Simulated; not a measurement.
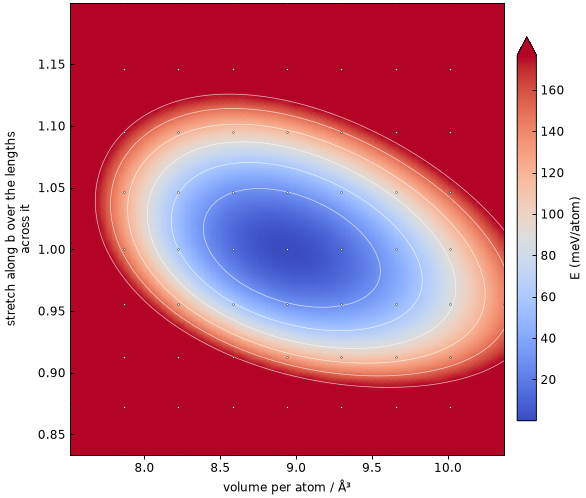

C (Fmmm, No. 69; 2 atoms in the cell). The energy is mapped over volume and the cell's shape. First axis: volume per atom. Second axis: stretch along b over the lengths across it, relative to the relaxed cell. Nothing is relaxed (fractional coordinates fixed). The grid has 9 × 9 points. Points are written as (first, second). All energies are given in meV/atom relative to the lowest grid point. 66 points of the grid have a gap on the k-mesh. Computed with an electronic-structure code, DFT PBE+D3(BJ), scalar-relativistic, plane waves, PAW. Settings: cutoff 520 eV, k-mesh 18×18×18, gaussian smearing 0.03 eV, no spin polarisation.

The picture shows a smooth colour map with a few white contour lines, dots at the grid points, one colour for all values above the top of the scale. Between grid points the surface is interpolated.

**Where is the minimum, and how stiff is the well along each coordinate?**

The interpolated minimum is at volume per atom ≈ 8.939 Å³, the second coordinate ≈ 1.000. The curvatures there are about 0.41 eV/(Å³)² and 60 eV, with a cross term of about 1.8 eV/Å³ (per cell of 2 atoms). Round the minimum the valley is somewhat tilted: raising volume per atom shifts the best value of the second coordinate downwards (coupling k₁₂/√(k₁₁k₂₂) about 0.4).

PAW datasets: the set soft_1.

Time and hardware: the run behind this (2 atoms in its input) took 5.9 min on one thread of AMD EPYC 9R45 (Zen 5). The command was `dft run input.yaml --threads 1 --pin off --max-ram 2048MiB --backend cpu --events-out ev --progress --plain --runs-dir out`. The host was shared, and the program was a development build.
